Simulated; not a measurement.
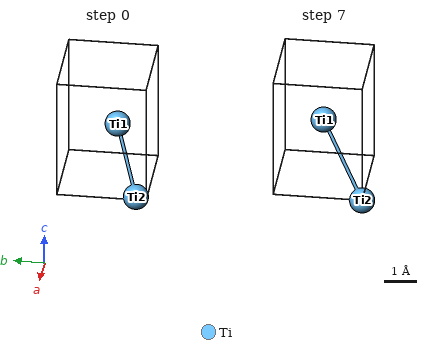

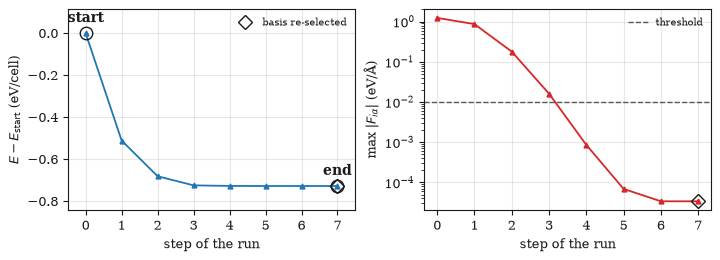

First and last geometry of a relaxation of solid Ti (set up in P-1), with the history of the run. Style: ball-and-stick. Shown: the cell of the calculation, from a free direction.

Case: all atoms moved at random, sigma 0.25 Å for each component; relaxed back.

Computed with DFT PBEsol, scalar-relativistic, plane waves, PAW.

Input file:
```yaml
crystal:
  lattice:
    - [0.0, -2.0279211515, -2.0279211515]
    - [0.0, 2.0279211515, -2.0279211515]
    - [4.0558423031, 0.0, 0.0]
  atoms:
    - { symbol: Ti, position: [0.5207702176, 0.3829567332, 0.4817735885] }
    - { symbol: Ti, position: [-0.0207702176, 0.1170432668, 0.0182264115] }
basis:
  ecutwfc: 420
kpoints:
  mp_grid: { grid: [12, 12, 8] }
hamiltonian:
  xc: pbesol
scf:
  occupations: { method: gaussian, width: 0.15 }
output:
  forces: true
  stress: true
  eigenvalues: true
relax:
  adjacent_minimum: "off"
  f_tol: 0.01
  max_steps: 80
  cell: { stress_tol: 0.1 }
```

Launched with:
```bash
dft run input.yaml --threads 2 --pin off --max-ram 5120MiB --backend cpu --events-out ev --progress --plain --runs-dir out
```

Q: What do the curves and the structures tell?

A: It converged. After 6 accepted moves (7 points after the start) the energy has fallen by 0.727 eV per cell of the calculation. The largest force component goes from 1.2 to under 0.0001 eV/Å. The pressure goes from 2.97 to 0.00 GPa. At 1 point the geometry stayed and the basis and grid were re-selected for the new cell (energy shift of less than 0.05 meV per cell of the calculation at most each time). The largest moves relative to the cell, 0.35 Å, are those of Ti1 and Ti2. Ti1 goes roughly along [−1 3 1]. The drawn cell changes at constant volume: a = b 2.868 → 2.859 Å (−0.3 %), c 4.056 → 4.083 Å (+0.7 %). Some distances before and after: Ti1–Ti2 3.403 → 2.873 Å, Ti1–Ti2 (another image) 2.418 → 2.873 Å, Ti1–Ti2 (another image) 3.301 → 2.873 Å, Ti1–Ti2 (another image) 3.222 → 2.873 Å. Within 0.06 Å the space group is P-1 at the start and Fm-3m at the end; at a tighter tolerance it can be lower. The run took 71 s on 2 threads of Intel(R) Xeon(R) Platinum 8259CL CPU @ 2.50GHz (Skylake/Cascade Lake), with other jobs on the host, peak memory 0.64 GiB.
